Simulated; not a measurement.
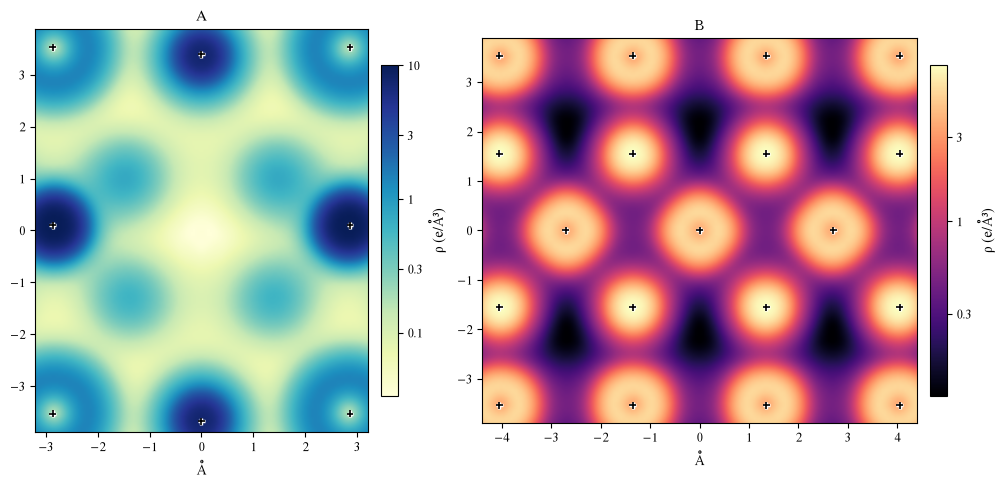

The valence charge density (pseudo) of 2 systems, each on a plane through atoms (crosses mark nuclei in the plane).

Level of theory: DFT PBE, scalar-relativistic, plane waves, PAW.

System 1: BaTiO₃, the (100) plane of the conventional cell. Space group R3m; computed without spin polarisation.

```cif
data_structure
_symmetry_space_group_name_H-M 'P 1'
_symmetry_Int_Tables_number 1
_cell_length_a 5.7261
_cell_length_b 5.7261
_cell_length_c 7.0689
_cell_angle_alpha 90.000
_cell_angle_beta 90.000
_cell_angle_gamma 120.000
_cell_volume 200.73
loop_
_atom_site_label
_atom_site_type_symbol
_atom_site_fract_x
_atom_site_fract_y
_atom_site_fract_z
_atom_site_occupancy
Ba1 Ba 0.00000 0.00000 0.00495 1
Ba2 Ba 0.66667 0.33333 0.33829 1
Ba3 Ba 0.33333 0.66667 0.67162 1
Ti1 Ti 0.33333 0.66667 0.18585 1
Ti2 Ti 0.00000 0.00000 0.51919 1
Ti3 Ti 0.66667 0.33333 0.85252 1
O1 O 0.17021 0.34042 0.31819 1
O2 O 0.83687 0.67375 0.65152 1
O3 O 0.50354 0.00708 0.98485 1
O4 O 0.17021 0.82979 0.31819 1
O5 O 0.83687 0.16313 0.65152 1
O6 O 0.50354 0.49646 0.98485 1
O7 O 0.65958 0.82979 0.31819 1
O8 O 0.32625 0.16313 0.65152 1
O9 O 0.99292 0.49646 0.98485 1
```

System 2: WO₂, the (11̄0) plane of the conventional cell. Space group P4₂/mnm.

Which map belongs to which system?

Answer. Panel A is system 1, BaTiO₃: the plane holds Ba, Ti and O. Ba–O (2.87 Å): the density is about 0.18 e/Å³ at the midpoint. Panel B is system 2, WO₂: the plane holds W and O. W–O (1.98 Å): ρ at the midpoint is about 0.88 e/Å³.

Time and hardware: of two timed runs behind this (PBE cell relaxation; inputs of 5 to 6 atoms), the shorter needed 89 s of wall time and the longer 2 min, on one thread of Arm Neoverse N1 or Arm Neoverse V1. Launch command: `dft run input.yaml --threads 1 --pin off --max-ram 2560MiB --backend cpu --events-out ev --progress --plain --runs-dir out`. The hosts were shared, and the program was a development build.
